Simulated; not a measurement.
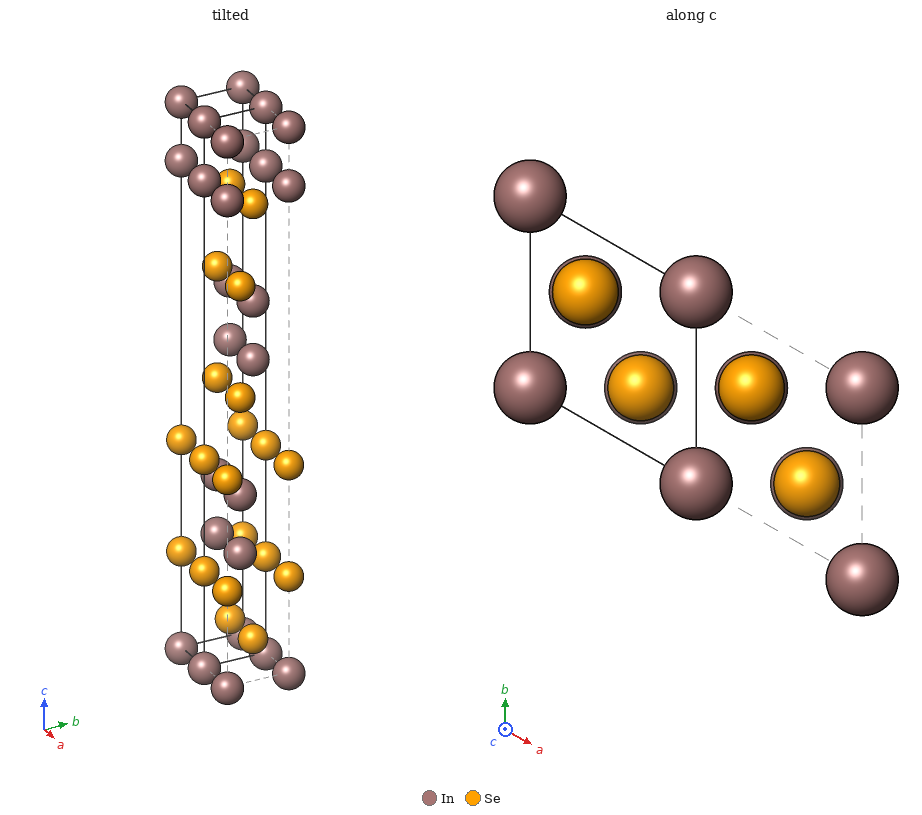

An orthographic spheres-only view of the structure, slightly off an axis and along the c axis. 2×1×1 cells are drawn; the solid outline is the conventional unit cell.

InSe, space group R3m (No. 160), a = 4.04 Å, b = 4.04 Å, c = 26.06 Å, α = 90.00°, β = 90.00°, γ = 120.00°.

Computational set-up: unnamed code, DFT r2SCAN, scalar-relativistic, plane waves, PAW, a plane-wave cutoff of 500 eV, k-points about 0.15 Å⁻¹ apart, Gaussian smearing of 0.02 eV, no spin polarisation.

> Is it conducting or gapped at this level?

A semiconductor at this level, with a gap of 0.92 eV on the k-mesh (the true edges may lie between mesh points, so the gap can be somewhat smaller).

Source of the structure: an entry, possibly a prediction, of the Crystallography Open Database. The picture shows the end point of a geometry optimisation with DFT r2SCAN, scalar-relativistic, plane waves, PAW.

Cost: the r2SCAN cell relaxation behind this (4 atoms in its input) took 7.6 min of wall time on one thread of Intel Xeon 6975P-C (Granite Rapids), with a peak memory of 1.2 GiB. The host was shared, so the time is rough. The program was a development build.
